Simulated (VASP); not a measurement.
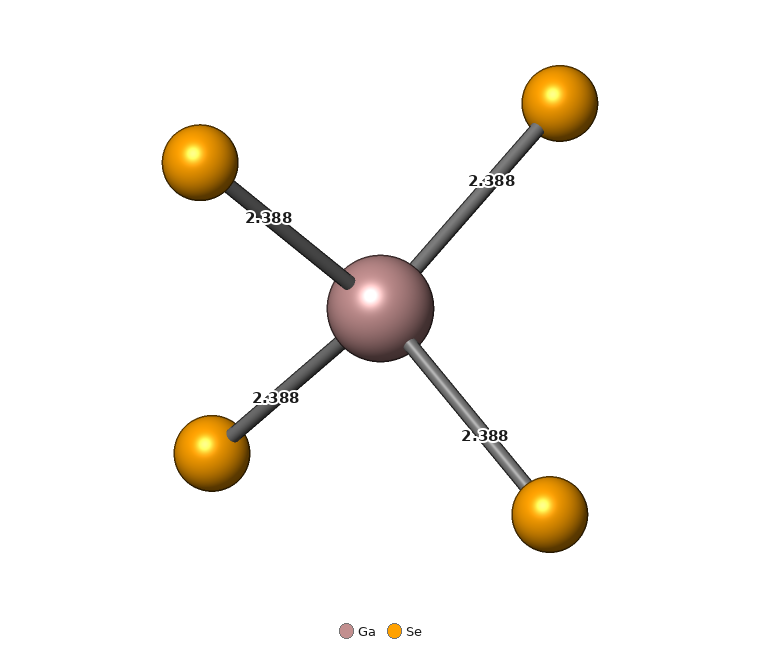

The surroundings of site Ga1 (at 0.500, 0.000, 0.250) in GaAgSe$_{2}$ (I-42d, No. 122), with bond lengths in Å.

Origin of the cell: an entry of the Crystallography Open Database, as set up for an electronic-structure calculation.

```yaml
crystal:
  lattice:
    - [5.99210, 0.00000, 0.00000]
    - [0.00000, 5.99210, 0.00000]
    - [0.00000, 0.00000, 10.88300]
  atoms:
    - { symbol: Ag, position: [0.00000, 0.50000, 0.25000] }
    - { symbol: Ag, position: [0.00000, 0.00000, 0.00000] }
    - { symbol: Se, position: [0.25000, 0.78830, 0.37500] }
    - { symbol: Se, position: [0.71170, 0.75000, 0.12500] }
    - { symbol: Se, position: [0.75000, 0.21170, 0.37500] }
    - { symbol: Se, position: [0.28830, 0.25000, 0.12500] }
    - { symbol: Ga, position: [0.50000, 0.00000, 0.25000] }
    - { symbol: Ga, position: [0.50000, 0.50000, 0.00000] }
    - { symbol: Ag, position: [0.50000, 0.00000, 0.75000] }
    - { symbol: Ag, position: [0.50000, 0.50000, 0.50000] }
    - { symbol: Se, position: [0.75000, 0.28830, 0.87500] }
    - { symbol: Se, position: [0.21170, 0.25000, 0.62500] }
    - { symbol: Se, position: [0.25000, 0.71170, 0.87500] }
    - { symbol: Se, position: [0.78830, 0.75000, 0.62500] }
    - { symbol: Ga, position: [0.00000, 0.50000, 0.75000] }
    - { symbol: Ga, position: [0.00000, 0.00000, 0.50000] }
```

Bond valence s = exp((R0 − d)/b), R0 fitted to published crystal structures with b = 0.37 Å; R0 in Å: Ga3+–Se 2.297.

> Calculate the bond-valence sum of Ga1 from the bonds drawn.

4 × 0.782 = 3.13 v.u., against a formal valence of 3: overbonded (bonds short for this ion) by 0.13.

Further R0 (Å): Ag+–Se 2.187.

> And over the whole structure?

| site | x, y, z | formal valence | bond-valence sum | difference |
| --- | --- | --- | --- | --- |
| Ag1 | 0.000, 0.500, 0.250 | +1 | 1.12 | 0.12 |
| Se1 | 0.250, 0.788, 0.375 | −2 | 2.13 | 0.13 |
| Ga1 | 0.500, 0.000, 0.250 | +3 | 3.14 | 0.14 |

These sums include all anions within 5 Å. The global instability index (root mean square of the differences over all atoms) is 0.13 v.u.: moderate strain, common in real structures. The cell was not relaxed for this table, and a volume that is off by a few per cent shifts all sums together.

Cost: the PBE single point behind this (8 atoms in its input) needed 7.1 min (wall time) on one MPI rank of Intel Xeon Platinum 8259CL (Skylake/Cascade Lake). Launch command: `mpirun -np 1 vasp_std > vasp.out`. The host was shared with other jobs.
